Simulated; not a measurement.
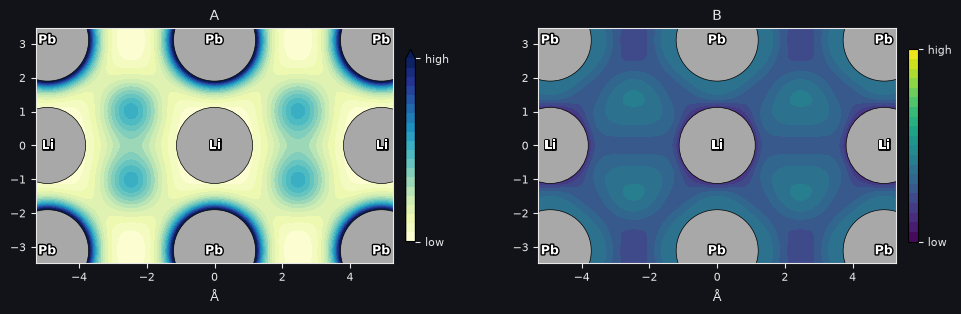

LiPb: 2 fields on the (100) plane of the conventional cell, with unlabelled colour scales. Grey discs cover the atomic cores.

Space group R-3m; changed on purpose from its base cell (equal xy, yz and zx shear strains of +2 %, PAW files); computed pressure about −2 GPa in this cell; computed without spin polarisation.

Level of theory: DFT, LDA, PAW with the program's default frozen-core files, scalar-relativistic.

Which field does each panel show? The fields are: electron localisation function and valence pseudo-density.

Panel A: valence pseudo-density. Panel B: electron localisation function. From the grid: Li–Pb (3.11 Å): ρ at the midpoint is about 0.13 e/Å³; the ELF is about 0.35 at the midpoint.

The run behind this (2 atoms in its input) took 6 s of wall time on one thread of Arm Neoverse V2, with a peak memory of 0.4 GiB. The host was shared with other jobs. The program was a development build.
